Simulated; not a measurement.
Structure data:

```cif
data_structure
_symmetry_space_group_name_H-M 'P 1'
_symmetry_Int_Tables_number 1
_cell_length_a 6.6300
_cell_length_b 6.6300
_cell_length_c 3.3123
_cell_angle_alpha 90.000
_cell_angle_beta 90.000
_cell_angle_gamma 90.000
_cell_volume 145.60
loop_
_atom_site_label
_atom_site_type_symbol
_atom_site_fract_x
_atom_site_fract_y
_atom_site_fract_z
_atom_site_occupancy
Si1 Si 0.13423 0.63423 0.00000 1
Si2 Si 0.86577 0.36577 0.00000 1
Si3 Si 0.63423 0.86577 0.00000 1
Si4 Si 0.36577 0.13423 0.00000 1
W1 W 0.50000 0.50000 0.00000 1
W2 W 0.00000 0.00000 0.00000 1
W3 W 0.65951 0.15951 0.50000 1
W4 W 0.34049 0.84049 0.50000 1
W5 W 0.15951 0.34049 0.50000 1
W6 W 0.84049 0.65951 0.50000 1
```

> Summarise the structure in words.

The solid is Si2W3. It belongs to space group P4/mbm (No. 127) and has a primitive tetragonal lattice. In the cell are 4 Si, 6 W, which makes 2 formula units. The coordination, counted out to bonding distance, is Si 9 and W 4 to 6 (mean 5.3). Some metal-metal contacts may not be counted.

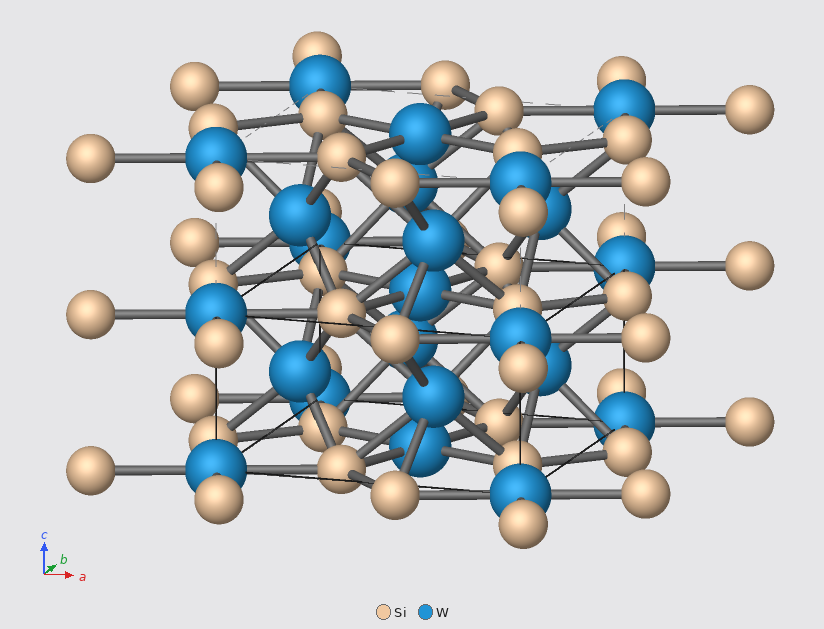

Ball-and-stick representation of a periodic structure, projected slightly off an axis. Shown are 1×1×2 repeats of the conventional unit cell, one of them outlined in solid lines. Some neighbours outside the box are added. Colours: silicon light orange, tungsten blue.

The model was built from a structure listed in the Materials Project. Earlier steps of the study, as a rule a relaxation of our own, may have changed the cell and positions, so they can lie some per cent off the listed ones. It went into a calculation with the program.

Cost: a run of the PBE single point behind this (10 atoms in its input) took 46 s of wall time on 2 threads of Intel Xeon at 2.5 GHz (Skylake/Cascade Lake), with a peak memory of 0.72 GiB. Command: `dft run input.yaml --threads 2 --pin off --max-ram 5120MiB --backend cpu --events-out ev --progress --plain --runs-dir out`. The host was shared, so the time is rough. The program was a development build.
